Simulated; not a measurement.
Geometry relaxation of Ga24N24O (charge −2) (part 3 of 3)

Ga24N24O (defect cell, 49 atoms in the cell, total charge −2); DFT PBE, scalar-relativistic, plane waves, PAW, no spin polarisation; cutoff 420 eV, 2×2×2 k-mesh, Gaussian smearing of 0.01 eV. The structure derives from a Materials Project entry. It belongs to a series of runs on one base structure; here: O interstitial, charge -2, atoms relaxed at the host's cell.

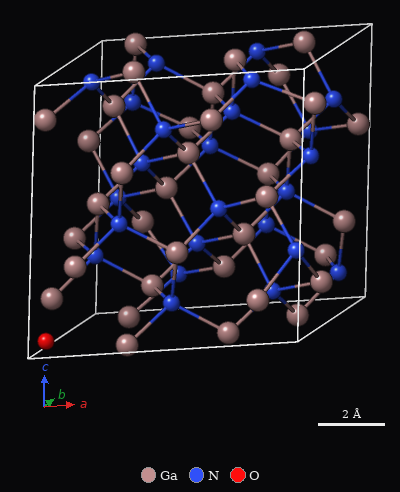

Figure 1. The geometry at step 4 of the log (ball-and-stick view of the cell of the calculation, seen slightly off an axis).

### Trajectory as extended XYZ, continued
```
49
Lattice="-3.2184 5.5744 5.2432 -3.2184 -5.5744 5.2432 6.4367 0.0000 5.2432" Properties=species:S:1:pos:R:3:forces:R:3 step=2 energy=-100571.46006
Ga   -0.0394   -1.8655    7.8497   -0.0043   0.0358  -0.0296
Ga   -1.5959    0.9668    7.8497    0.0332  -0.0142  -0.0296
Ga   -1.6570    0.9237   13.0686    0.0456  -0.0375   0.1146
Ga    3.1450   -1.9284    7.9389    0.1856   0.0609  -0.0587
Ga   -3.2425   -1.7595    7.9389   -0.0400  -0.1912  -0.0587
Ga   -1.6546   -4.6580    7.8431   -0.1618  -0.0953  -0.1041
Ga    1.6352    0.8986    7.8497   -0.0289  -0.0216  -0.0296
Ga    1.6284    0.9731   13.0686   -0.0553  -0.0207   0.1146
Ga    0.0975    3.6879    7.9389   -0.1455   0.1303  -0.0587
Ga    4.8612    0.8960    7.8431    0.1634  -0.0925  -0.1041
Ga    0.0285   -1.8968   13.0686    0.0097   0.0583   0.1146
Ga   -3.2066    3.7619    7.8431   -0.0016   0.1877  -0.1041
Ga   -1.6325   -0.8986   10.4896   -0.0458  -0.0461   0.0467
Ga   -3.1879    1.8963   10.4421   -0.1156  -0.0138  -0.0439
Ga   -0.0483   -3.7089   10.4421    0.0698  -0.0932  -0.0439
Ga    1.5945   -0.9645   10.4896    0.0628  -0.0166   0.0467
Ga   -4.9127   -0.8648   10.5497   -0.1768   0.1043  -0.0278
Ga   -0.0247    1.8862    5.2349    0.0194  -0.0013  -0.0498
Ga    0.0380    1.8631   10.4896   -0.0170   0.0627   0.0467
Ga    3.2053   -3.8221   10.5497   -0.0020  -0.2053  -0.0278
Ga    1.6459   -0.9217    5.2349   -0.0109  -0.0161  -0.0498
Ga    3.2362    1.8126   10.4421    0.0458   0.1071  -0.0439
Ga    1.7074    4.6869   10.5497    0.1788   0.1009  -0.0278
Ga   -1.6211   -0.9645    5.2349   -0.0086   0.0175  -0.0498
N    -0.0423   -1.8376    9.8259   -0.0025  -0.0133  -0.0087
N    -1.5702    0.9554    9.8259   -0.0102   0.0088  -0.0087
N     1.4818   -4.5883    9.7323    0.0816  -0.0338   0.0048
N     3.1884   -1.9253    9.9065   -0.0456   0.1983  -0.0779
N    -3.2615   -1.7986    9.9065    0.1945  -0.0597  -0.0779
N     1.5634    0.9363    4.5922    0.0538   0.0458   0.1474
N     1.6125    0.8822    9.8259    0.0127   0.0045  -0.0087
N    -4.7145    1.0109    9.7323   -0.0700  -0.0538   0.0048
N     0.0732    3.7239    9.9065   -0.1489  -0.1386  -0.0779
N    -1.5926    0.8858    4.5922   -0.0666   0.0237   0.1474
N     3.2327    3.5774    9.7323   -0.0116   0.0875   0.0048
N     0.0291   -1.8221    4.5922    0.0127  -0.0695   0.1474
N    -1.6224   -0.8907    7.2205    0.0312   0.0308   0.0495
N    -3.1907    1.8931    7.1673    0.0058  -0.0929  -0.0015
N    -0.0441   -3.7098    7.1673    0.0775   0.0514  -0.0015
N     1.5826   -0.9597    7.2205   -0.0423   0.0116   0.0495
N     1.5978   -0.8898   12.4463    0.0139   0.0088  -0.0406
N    -3.2316   -3.5643    7.3543   -0.0026   0.2239   0.1025
N     0.0398    1.8504    7.2205    0.0111  -0.0424   0.0495
N    -0.0283    1.8286   12.4463   -0.0145   0.0076  -0.0406
N    -1.4710    4.5808    7.3543    0.1952  -0.1097   0.1025
N     3.2348    1.8167    7.1673   -0.0833   0.0414  -0.0015
N    -1.5695   -0.9388   12.4463    0.0007  -0.0164  -0.0406
N     4.7025   -1.0165    7.3543   -0.1926  -0.1142   0.1025
O     0.0000    0.0000    0.8035    0.0000   0.0000  -0.0691
49
Lattice="-3.2184 5.5744 5.2432 -3.2184 -5.5744 5.2432 6.4367 0.0000 5.2432" Properties=species:S:1:pos:R:3:forces:R:3 step=3 energy=-100571.47859
Ga   -0.0402   -1.8660    7.8493   -0.0020   0.0202  -0.0160
Ga   -1.5959    0.9679    7.8493    0.0185  -0.0084  -0.0160
Ga   -1.6550    0.9194   13.0726    0.0019  -0.0009  -0.0003
Ga    3.1460   -1.9282    7.9357    0.0471   0.0264  -0.0134
Ga   -3.2429   -1.7604    7.9357   -0.0007  -0.0540  -0.0134
Ga   -1.6616   -4.6630    7.8407   -0.0264  -0.0120  -0.0397
Ga    1.6361    0.8982    7.8493   -0.0165  -0.0119  -0.0160
Ga    1.6238    0.9736   13.0726   -0.0017  -0.0011  -0.0003
Ga    0.0969    3.6886    7.9357   -0.0464   0.0276  -0.0134
Ga    4.8691    0.8925    7.8407    0.0236  -0.0168  -0.0397
Ga    0.0312   -1.8930   13.0726   -0.0001   0.0021  -0.0003
Ga   -3.2075    3.7705    7.8407    0.0028   0.0289  -0.0397
Ga   -1.6302   -0.9020   10.4902   -0.0184  -0.0235   0.0072
Ga   -3.1974    1.8910   10.4424    0.0024   0.0167  -0.0064
Ga   -0.0389   -3.7146   10.4424   -0.0156  -0.0063  -0.0064
Ga    1.5963   -0.9608   10.4902    0.0295  -0.0042   0.0072
Ga   -4.9148   -0.8634   10.5487   -0.0442   0.0250  -0.0445
Ga   -0.0205    1.8857    5.2337    0.0112   0.0007  -0.0096
Ga    0.0339    1.8628   10.4902   -0.0111   0.0277   0.0072
Ga    3.2051   -3.8247   10.5487    0.0005  -0.0508  -0.0445
Ga    1.6433   -0.9251    5.2337   -0.0050  -0.0100  -0.0096
Ga    3.2364    1.8236   10.4424    0.0133  -0.0104  -0.0064
Ga    1.7097    4.6880   10.5487    0.0437   0.0258  -0.0445
Ga   -1.6228   -0.9606    5.2337   -0.0062   0.0093  -0.0096
N    -0.0387   -1.8409    9.8263    0.0030  -0.0056  -0.0012
N    -1.5749    0.9539    9.8263   -0.0064   0.0002  -0.0012
N     1.4890   -4.5924    9.7327    0.0556  -0.0309   0.0187
N     3.1869   -1.9186    9.9021   -0.0116   0.0854  -0.0272
N    -3.2549   -1.8006    9.9021    0.0798  -0.0326  -0.0272
N     1.5692    0.9356    4.5966    0.0105   0.0040   0.0532
N     1.6136    0.8869    9.8263    0.0033   0.0054  -0.0012
N    -4.7216    1.0067    9.7327   -0.0545  -0.0327   0.0187
N     0.0681    3.7192    9.9021   -0.0681  -0.0528  -0.0272
N    -1.5949    0.8912    4.5966   -0.0088   0.0071   0.0532
N     3.2326    3.5857    9.7327   -0.0011   0.0636   0.0187
N     0.0256   -1.8268    4.5966   -0.0017  -0.0111   0.0532
N    -1.6216   -0.8887    7.2212    0.0067   0.0007   0.0229
N    -3.1933    1.8939    7.1696   -0.0018  -0.0367  -0.0038
N    -0.0436   -3.7124    7.1696    0.0327   0.0168  -0.0038
N     1.5805   -0.9600    7.2212   -0.0039   0.0054   0.0229
N     1.5989   -0.8871   12.4452    0.0029  -0.0072  -0.0006
N    -3.2310   -3.5577    7.3549   -0.0026   0.0335   0.0213
N     0.0411    1.8487    7.2212   -0.0028  -0.0061   0.0229
N    -0.0312    1.8282   12.4452    0.0048   0.0061  -0.0006
N    -1.4656    4.5770    7.3549    0.0303  -0.0145   0.0213
N     3.2368    1.8185    7.1696   -0.0309   0.0199  -0.0038
N    -1.5677   -0.9411   12.4452   -0.0077   0.0011  -0.0006
N     4.6965   -1.0193    7.3549   -0.0277  -0.0190   0.0213
O     0.0000    0.0000    0.8033    0.0000   0.0000   0.1177
49
Lattice="-3.2184 5.5744 5.2432 -3.2184 -5.5744 5.2432 6.4367 0.0000 5.2432" Properties=species:S:1:pos:R:3:forces:R:3 step=4 energy=-100571.48291
Ga   -0.0398   -1.8647    7.8481   -0.0011   0.0007  -0.0005
Ga   -1.5949    0.9668    7.8481    0.0011   0.0006  -0.0005
Ga   -1.6540    0.9187   13.0718    0.0022  -0.0014   0.0033
Ga    3.1455   -1.9272    7.9349   -0.0035  -0.0016   0.0073
Ga   -3.2417   -1.7605    7.9349    0.0004   0.0038   0.0073
Ga   -1.6628   -4.6638    7.8374   -0.0104  -0.0066  -0.0093
Ga    1.6348    0.8978    7.8481    0.0000  -0.0013  -0.0005
Ga    1.6226    0.9730   13.0718   -0.0023  -0.0012   0.0033
Ga    0.0962    3.6877    7.9349    0.0031  -0.0023   0.0073
Ga    4.8704    0.8919    7.8374    0.0109  -0.0057  -0.0093
Ga    0.0314   -1.8917   13.0718    0.0001   0.0026   0.0033
Ga   -3.2076    3.7720    7.8374   -0.0005   0.0123  -0.0093
Ga   -1.6294   -0.9049   10.4900   -0.0007  -0.0026   0.0018
Ga   -3.2001    1.8900   10.4408   -0.0057  -0.0046   0.0004
Ga   -0.0368   -3.7164   10.4408    0.0068  -0.0026   0.0004
Ga    1.5984   -0.9586   10.4900    0.0026   0.0006   0.0018
Ga   -4.9161   -0.8626   10.5487   -0.0111   0.0052  -0.0151
Ga   -0.0177    1.8851    5.2333    0.0015   0.0022  -0.0021
Ga    0.0310    1.8635   10.4900   -0.0019   0.0019   0.0018
Ga    3.2051   -3.8262   10.5487    0.0010  -0.0122  -0.0151
Ga    1.6414   -0.9272    5.2333    0.0011  -0.0024  -0.0021
Ga    3.2368    1.8263   10.4408   -0.0011   0.0072   0.0004
Ga    1.7110    4.6887   10.5487    0.0100   0.0070  -0.0151
Ga   -1.6237   -0.9579    5.2333   -0.0026   0.0002  -0.0021
N    -0.0359   -1.8420    9.8259    0.0025  -0.0052  -0.0013
N    -1.5773    0.9521    9.8259   -0.0058   0.0004  -0.0013
N     1.4966   -4.5968    9.7345   -0.0120   0.0049  -0.0018
N     3.1867   -1.9128    9.9003   -0.0011   0.0018  -0.0055
N    -3.2499   -1.8034    9.9003    0.0021   0.0001  -0.0055
N     1.5715    0.9338    4.5983    0.0057  -0.0001   0.0009
N     1.6132    0.8899    9.8259    0.0032   0.0048  -0.0013
N    -4.7292    1.0023    9.7345    0.0102   0.0080  -0.0018
N     0.0632    3.7162    9.9003   -0.0010  -0.0019  -0.0055
N    -1.5944    0.8940    4.5983   -0.0028   0.0050   0.0009
N     3.2326    3.5945    9.7345    0.0018  -0.0129  -0.0018
N     0.0229   -1.8278    4.5983   -0.0029  -0.0049   0.0009
N    -1.6207   -0.8886    7.2216   -0.0019   0.0006   0.0034
N    -3.1941    1.8915    7.1694    0.0010   0.0009  -0.0002
N    -0.0411   -3.7119    7.1694   -0.0013   0.0004  -0.0002
N     1.5799   -0.9592    7.2216    0.0004  -0.0019   0.0034
N     1.5996   -0.8873   12.4448   -0.0019   0.0023   0.0070
N    -3.2308   -3.5529    7.3557   -0.0003  -0.0268  -0.0073
N     0.0408    1.8478    7.2216    0.0015   0.0013   0.0034
N    -0.0313    1.8289   12.4448   -0.0011  -0.0028   0.0070
N    -1.4615    4.5745    7.3557   -0.0230   0.0137  -0.0073
N     3.2352    1.8204    7.1694    0.0003  -0.0013  -0.0002
N    -1.5682   -0.9416   12.4448    0.0029   0.0005   0.0070
N     4.6923   -1.0215    7.3557    0.0234   0.0131  -0.0073
O     0.0000    0.0000    0.8218    0.0000   0.0000   0.0564
49
Lattice="-3.2184 5.5744 5.2432 -3.2184 -5.5744 5.2432 6.4367 0.0000 5.2432" Properties=species:S:1:pos:R:3:forces:R:3 step=5 energy=-100571.48318
Ga   -0.0401   -1.8648    7.8482   -0.0011   0.0020  -0.0007
Ga   -1.5949    0.9671    7.8482    0.0023   0.0000  -0.0007
Ga   -1.6542    0.9187   13.0718    0.0002  -0.0013  -0.0017
Ga    3.1455   -1.9270    7.9353    0.0010   0.0023  -0.0018
Ga   -3.2416   -1.7606    7.9353    0.0015  -0.0020  -0.0018
Ga   -1.6639   -4.6646    7.8360   -0.0003   0.0000   0.0010
Ga    1.6350    0.8977    7.8482   -0.0012  -0.0020  -0.0007
Ga    1.6227    0.9733   13.0718   -0.0013   0.0005  -0.0017
Ga    0.0961    3.6876    7.9353   -0.0025  -0.0003  -0.0018
Ga    4.8716    0.8913    7.8360    0.0002  -0.0002   0.0010
Ga    0.0315   -1.8919   13.0718    0.0011   0.0008  -0.0017
Ga   -3.2077    3.7733    7.8360    0.0001   0.0003   0.0010
Ga   -1.6292   -0.9054   10.4905   -0.0009  -0.0003   0.0013
Ga   -3.2008    1.8898   10.4409    0.0022   0.0015   0.0028
Ga   -0.0362   -3.7169   10.4409   -0.0024   0.0012   0.0028
Ga    1.5987   -0.9582   10.4905    0.0007  -0.0006   0.0013
Ga   -4.9170   -0.8620   10.5477    0.0001  -0.0005  -0.0007
Ga   -0.0172    1.8851    5.2331   -0.0004   0.0002   0.0006
Ga    0.0305    1.8636   10.4905    0.0002   0.0009   0.0013
Ga    3.2051   -3.8272   10.5477    0.0004   0.0003  -0.0007
Ga    1.6412   -0.9277    5.2331    0.0004   0.0003   0.0006
Ga    3.2371    1.8271   10.4409    0.0002  -0.0027   0.0028
Ga    1.7119    4.6893   10.5477   -0.0005   0.0002  -0.0007
Ga   -1.6240   -0.9574    5.2331    0.0000  -0.0005   0.0006
N    -0.0354   -1.8425    9.8262    0.0005  -0.0012   0.0000
N    -1.5780    0.9519    9.8262   -0.0013   0.0002   0.0000
N     1.4971   -4.5973    9.7346   -0.0002   0.0002  -0.0013
N     3.1866   -1.9128    9.9000   -0.0008   0.0003   0.0029
N    -3.2498   -1.8033    9.9000    0.0006   0.0005   0.0029
N     1.5720    0.9334    4.5978    0.0019   0.0008   0.0013
N     1.6134    0.8906    9.8262    0.0008   0.0010   0.0000
N    -4.7299    1.0022    9.7346    0.0002   0.0001  -0.0013
N     0.0632    3.7161    9.9000    0.0001  -0.0008   0.0029
N    -1.5943    0.8947    4.5978   -0.0016   0.0013   0.0013
N     3.2329    3.5951    9.7346    0.0000  -0.0003  -0.0013
N     0.0223   -1.8281    4.5978   -0.0003  -0.0020   0.0013
N    -1.6209   -0.8884    7.2219    0.0006   0.0008  -0.0009
N    -3.1940    1.8920    7.1695   -0.0012  -0.0003  -0.0005
N    -0.0415   -3.7121    7.1695    0.0008  -0.0009  -0.0005
N     1.5798   -0.9595    7.2219   -0.0010   0.0001  -0.0009
N     1.5996   -0.8871   12.4457   -0.0005   0.0008  -0.0017
N    -3.2308   -3.5531    7.3549   -0.0002   0.0043   0.0007
N     0.0411    1.8479    7.2219    0.0004  -0.0010  -0.0009
N    -0.0316    1.8288   12.4457   -0.0004  -0.0008  -0.0017
N    -1.4616    4.5745    7.3549    0.0038  -0.0019   0.0007
N     3.2355    1.8201    7.1695    0.0004   0.0012  -0.0005
N    -1.5680   -0.9418   12.4457    0.0009   0.0001  -0.0017
N     4.6925   -1.0214    7.3549   -0.0036  -0.0023   0.0007
O     0.0000    0.0000    0.8273    0.0000   0.0000  -0.0023
49
Lattice="-3.2184 5.5744 5.2432 -3.2184 -5.5744 5.2432 6.4367 0.0000 5.2432" Properties=species:S:1:pos:R:3:forces:R:3 step=6 energy=-100571.48318
Ga   -0.0401   -1.8648    7.8482   -0.0012   0.0020  -0.0007
Ga   -1.5949    0.9671    7.8482    0.0023   0.0000  -0.0007
Ga   -1.6542    0.9187   13.0718    0.0002  -0.0014  -0.0017
Ga    3.1455   -1.9270    7.9353    0.0009   0.0023  -0.0017
Ga   -3.2416   -1.7606    7.9353    0.0015  -0.0020  -0.0017
Ga   -1.6639   -4.6646    7.8360   -0.0005  -0.0002   0.0008
Ga    1.6350    0.8977    7.8482   -0.0012  -0.0020  -0.0007
Ga    1.6227    0.9733   13.0718   -0.0013   0.0005  -0.0017
Ga    0.0961    3.6876    7.9353   -0.0025  -0.0003  -0.0017
Ga    4.8716    0.8913    7.8360    0.0004  -0.0003   0.0008
Ga    0.0315   -1.8919   13.0718    0.0011   0.0008  -0.0017
Ga   -3.2077    3.7733    7.8360    0.0001   0.0005   0.0008
Ga   -1.6292   -0.9054   10.4905   -0.0009  -0.0004   0.0013
Ga   -3.2008    1.8898   10.4409    0.0022   0.0015   0.0028
Ga   -0.0362   -3.7169   10.4409   -0.0024   0.0011   0.0028
Ga    1.5987   -0.9582   10.4905    0.0008  -0.0006   0.0013
Ga   -4.9170   -0.8620   10.5477   -0.0002  -0.0004  -0.0010
Ga   -0.0172    1.8851    5.2331   -0.0004   0.0002   0.0005
Ga    0.0305    1.8636   10.4905    0.0001   0.0010   0.0013
Ga    3.2051   -3.8272   10.5477    0.0004   0.0001  -0.0010
Ga    1.6412   -0.9277    5.2331    0.0004   0.0002   0.0005
Ga    3.2371    1.8271   10.4409    0.0002  -0.0026   0.0028
Ga    1.7119    4.6893   10.5477   -0.0003   0.0003  -0.0010
Ga   -1.6240   -0.9574    5.2331    0.0000  -0.0004   0.0005
N    -0.0354   -1.8425    9.8262    0.0005  -0.0012   0.0000
N    -1.5780    0.9519    9.8262   -0.0013   0.0002   0.0000
N     1.4971   -4.5973    9.7346   -0.0002   0.0002  -0.0013
N     3.1866   -1.9128    9.9000   -0.0008   0.0002   0.0029
N    -3.2498   -1.8033    9.9000    0.0006   0.0005   0.0029
N     1.5720    0.9334    4.5978    0.0019   0.0008   0.0013
N     1.6134    0.8906    9.8262    0.0008   0.0010   0.0000
N    -4.7299    1.0022    9.7346    0.0003   0.0001  -0.0013
N     0.0632    3.7161    9.9000    0.0002  -0.0008   0.0029
N    -1.5943    0.8947    4.5978   -0.0016   0.0013   0.0013
N     3.2329    3.5951    9.7346    0.0000  -0.0003  -0.0013
N     0.0223   -1.8281    4.5978   -0.0003  -0.0021   0.0013
N    -1.6209   -0.8884    7.2219    0.0006   0.0008  -0.0009
N    -3.1940    1.8920    7.1695   -0.0012  -0.0003  -0.0006
N    -0.0415   -3.7121    7.1695    0.0009  -0.0009  -0.0006
N     1.5798   -0.9595    7.2219   -0.0010   0.0001  -0.0009
N     1.5996   -0.8871   12.4457   -0.0005   0.0007  -0.0017
N    -3.2308   -3.5531    7.3549   -0.0002   0.0041   0.0007
N     0.0411    1.8479    7.2219    0.0004  -0.0009  -0.0009
N    -0.0316    1.8288   12.4457   -0.0004  -0.0008  -0.0017
N    -1.4616    4.5745    7.3549    0.0037  -0.0019   0.0007
N     3.2355    1.8201    7.1695    0.0004   0.0012  -0.0006
N    -1.5680   -0.9418   12.4457    0.0009   0.0001  -0.0017
N     4.6925   -1.0214    7.3549   -0.0035  -0.0023   0.0007
O     0.0000    0.0000    0.8273    0.0000   0.0000  -0.0025
```

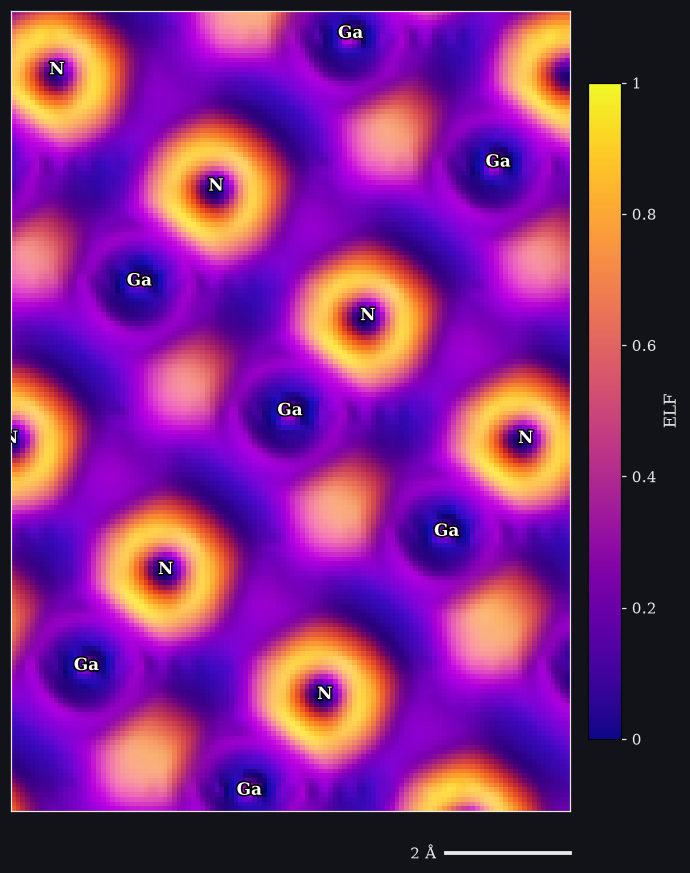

Figure 2. ELF on the (101̄) plane of the calculation cell. The plane passes through Ga and N nuclei. Ga–N (1.97 Å): the ELF is about 0.45 at the midpoint. Ga–N (1.98 Å): the ELF is about 0.45 at the midpoint. In a PAW calculation such maps are meaningful between the atoms, not at the nuclei.

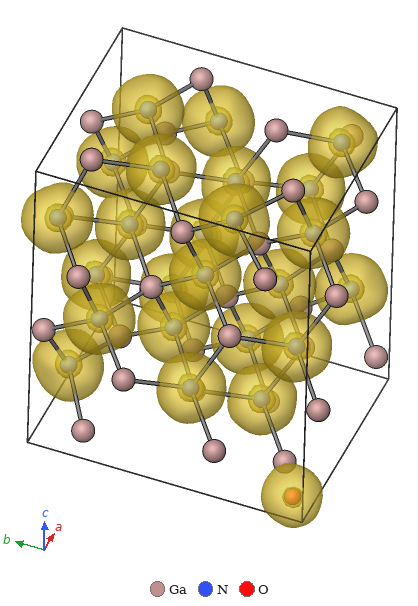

Figure 3. Isosurface of the electron localisation function at 0.6 (yellow), seen at an oblique angle. Core shells and regions of very low density are left out. Sticks mark near contacts. The outline is the calculation cell. Values along the shortest contacts: Ga–N (1.88 Å): the ELF is about 0.50 at the midpoint. Ga–O (1.91 Å): the ELF is about 0.35 at the midpoint.

### Summary

```csv
quantity,value
outcome,converged
electrons treated,440
free energy,−100571.4832 eV
Fermi energy,11.125 eV
gap on the k-point mesh,2.57 eV
final volume,564.39 Å³
largest force (length of the vector) at the end,0.004 eV/Å
wall time,2.6 min (CPU time 10 min)
peak memory,1.8 GiB
```
